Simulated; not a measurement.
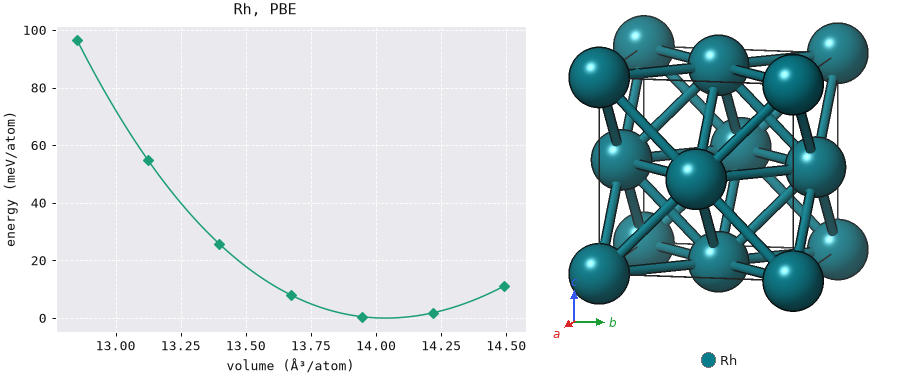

The plot gives the computed energy against volume for Rh, space group Fm-3m (No. 225). The conventional cell is drawn beside the plot.

Starting cell:
```
Rh
1.0
     0.00000    1.89785    1.89785
     1.89785    0.00000    1.89785
     1.89785    1.89785    0.00000
Rh
1
Direct
  0.00000 0.00000 0.00000
```

Calculation: plane-wave DFT, no spin polarisation; energies at scaled volumes of the given cell, shape and fractions fixed, counted from the fit's minimum, third-order Birch-Murnaghan fit. Level: PBE.

k mesh 12×12×12; occupations Fermi–Dirac; smearing width 0.05 eV; potentials built-in PAW; wave cutoff 420 eV; density cutoff 1680 eV.

This calculation gives: equilibrium volume 14.04 Å³/atom and bulk modulus 258 GPa.

Now the level changes from PBE to r2SCAN. The second calculation uses wave cutoff 500.0 eV. What happens?

The equilibrium volume falls from 14.04 to 13.71 Å³/atom (−2.4 %) and the bulk modulus rises from 258 to 282 GPa (+9.3 %).

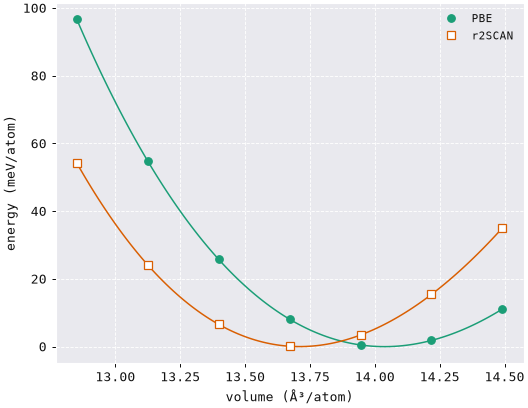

The two results together.

V0 and the bulk modulus come from third-order Birch–Murnaghan fits.

Wall-clock times: PBE single point (7 runs), 0.6 to 0.84 s each; r2SCAN single point (7 runs), 1.1 to 1.7 s each; PBE equation of state, 4.7 s; r2SCAN equation of state, 8.8 s. They ran on 2 threads of AMD EPYC 7R43 (Zen 3). Each time covers all that its run computed. The hosts were shared, and the program was a development build.
